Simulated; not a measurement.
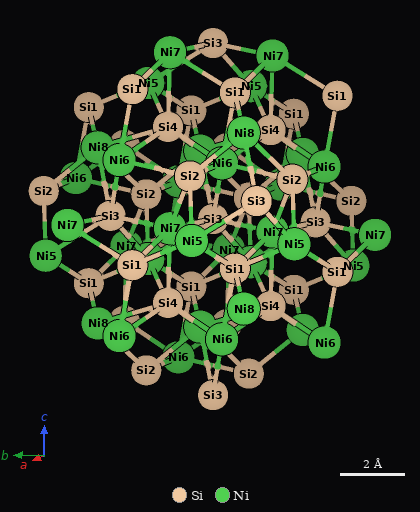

Starting structure of crystalline SiNi (set up in P1). A ball-and-stick model of the atoms within 5.8 Å of the atom that moves most (axes of the cell of the calculation), seen from a free direction.

Case: all Ni atoms moved 0.2 Å in one direction; relaxed back.

Theory: DFT PBE, scalar-relativistic, plane waves, PAW.

Input file:
```yaml
crystal:
  lattice:
    - [5.1540864041, 0.0, 0.0]
    - [0.0, 3.3754899928, 0.0]
    - [0.0, 0.0, 5.6197139777]
  atoms:
    - { symbol: Si, position: [0.3246772069, 0.7218456627, 0.0795210404] }
    - { symbol: Si, position: [0.1821831281, 0.2218456627, 0.5795210404] }
    - { symbol: Si, position: [0.8246772069, 0.7218456627, 0.4113647814] }
    - { symbol: Si, position: [0.6821831281, 0.2218456627, 0.9113647814] }
    - { symbol: Ni, position: [0.0047874131, 0.2781543373, 0.1930440216] }
    - { symbol: Ni, position: [0.4883522519, 0.7781543373, 0.6930440216] }
    - { symbol: Ni, position: [0.5047874131, 0.2781543373, 0.3160701566] }
    - { symbol: Ni, position: [0.9883522519, 0.7781543373, 0.8160701566] }
basis:
  ecutwfc: 420
kpoints:
  mp_grid: { grid: [8, 10, 6] }
hamiltonian:
  xc: pbe
scf:
  occupations: { method: gaussian, width: 0.15 }
output:
  forces: true
  stress: true
  eigenvalues: true
relax:
  adjacent_minimum: "off"
  f_tol: 0.01
  max_steps: 80
  cell: { stress_tol: 0.1 }
```

Command:
```bash
dft run input.yaml --threads 2 --pin off --max-ram 5120MiB --backend cpu --events-out ev --progress --plain --runs-dir out
```

> Where does the relaxation end?

The energy falls by 72.6 meV per atom in 4 accepted moves (5 points after the start). Largest force component: 1.6 eV/Å at the start, 0.0017 eV/Å at the end. The pressure goes from 3.05 to −0.03 GPa. At 1 point the geometry stayed and the basis and grid were re-selected for the new cell (energy shift of less than 0.05 meV per atom at most each time). The largest moves relative to the cell, 0.10 Å, are those of 8 atoms (Si1, Si2, Si3, Si4 and others). Si3 goes roughly along [0 3 1]. Largest moves by element: Si 0.10 Å, Ni 0.10 Å. The drawn cell changes at constant volume: a 5.154 → 5.160 Å (+0.1 %), b 3.375 → 3.371 Å (−0.1 %), c 5.620 → 5.622 Å (0.0 %). Among the contacts that change: Si2–Ni8 2.508 → 2.326 Å, Si3–Ni5 2.147 → 2.326 Å, Si1–Ni5 2.579 → 2.407 Å, Si4–Ni8 2.241 → 2.407 Å. Bond angles that change, for instance: Ni7–Si2–Ni8 141.5° → 132.6°, Ni5–Si3–Ni6 124.0° → 132.6°, Ni5–Si4–Ni6 140.8° → 132.6°. The space group (tolerance 0.01 Å) goes from P1 (No. 1) to Pnma (No. 62). The run took 3 min on 2 threads of Intel(R) Xeon(R) 6975P-C (Granite Rapids), on a shared host, peak memory 1.1 GiB.

After the run, drawn alike:

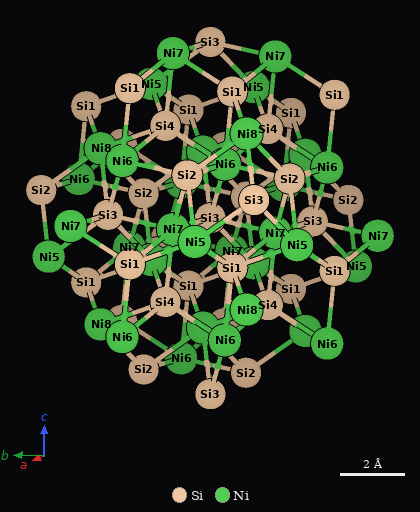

Limits of the set-up: an element that often carries a moment was run without spin polarisation.
